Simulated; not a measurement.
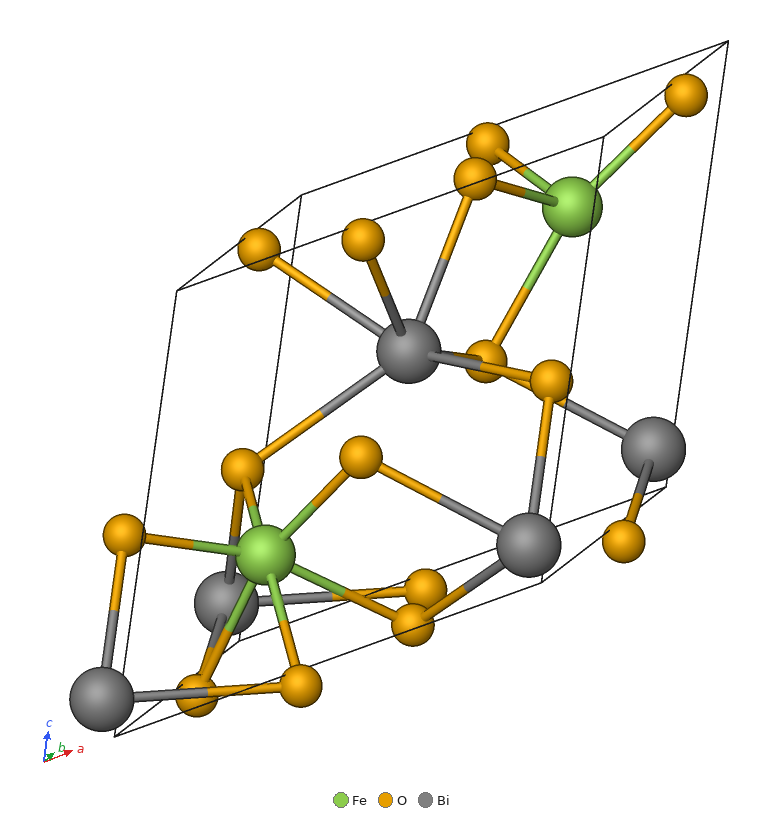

The figure gives a ball-and-stick picture of the atoms, viewed slightly off an axis. The lines enclose the simulation cell; boundary atoms appear with their images.

```
CELL_PARAMETERS angstrom
3.98755 3.95981 -0.02732
0.02796 3.98747 3.96084
4.03893 -0.05160 4.01220
ATOMIC_POSITIONS crystal
Fe 0.24265 0.24360 0.27178
Fe 0.74265 0.74357 0.77178
O 0.02995 0.57926 0.95780
O 0.52988 0.93451 0.45784
O 0.93368 0.07927 0.45778
O 0.57844 0.43450 0.95786
O 0.07844 0.53072 0.45786
O 0.43369 0.03073 0.95781
Bi 0.96540 0.96634 0.10355
Bi 0.46538 0.46632 0.60355
```

Computational set-up: DFT, PAW plane waves, PBE, E_cut = 420 eV, 4×4×4 k-points, Fermi-Dirac smearing of 0.05 eV, collinear spins.

### Predict the magnetic state of this cell.

In the lowest state found: antiferromagnetic (within this cell). Site moments: 1 Fe +3.5 μB and 1 Fe −3.5 μB. The net spin moment of the whole cell is 0.0 μB.

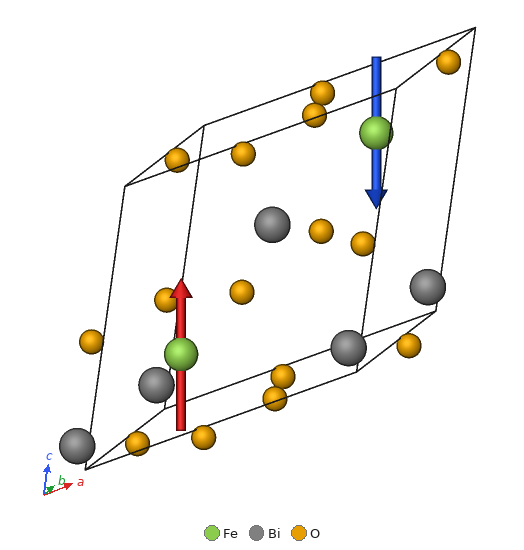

Arrows are the site magnetic moments above 0.25 μB (those induced on non-metal atoms are left out); longer means larger, and red and blue are up and down (without spin-orbit coupling the axis itself is arbitrary).

The starting point was a structure as deposited in the Crystallography Open Database, scaled to 104.4 % of the listed volume. What is shown is the relaxed result from DFT, PAW plane waves, PBE.

The run behind this (10 atoms in its input) took 11 min of wall time on 2 threads of Arm Neoverse V2, with a peak memory of 0.72 GiB. The command was `dft run input.yaml --threads 2 --pin off --max-ram 4096MiB --backend cpu --events-out ev --progress --plain --runs-dir out`. The host was shared, so the time is rough. The program was a development build.
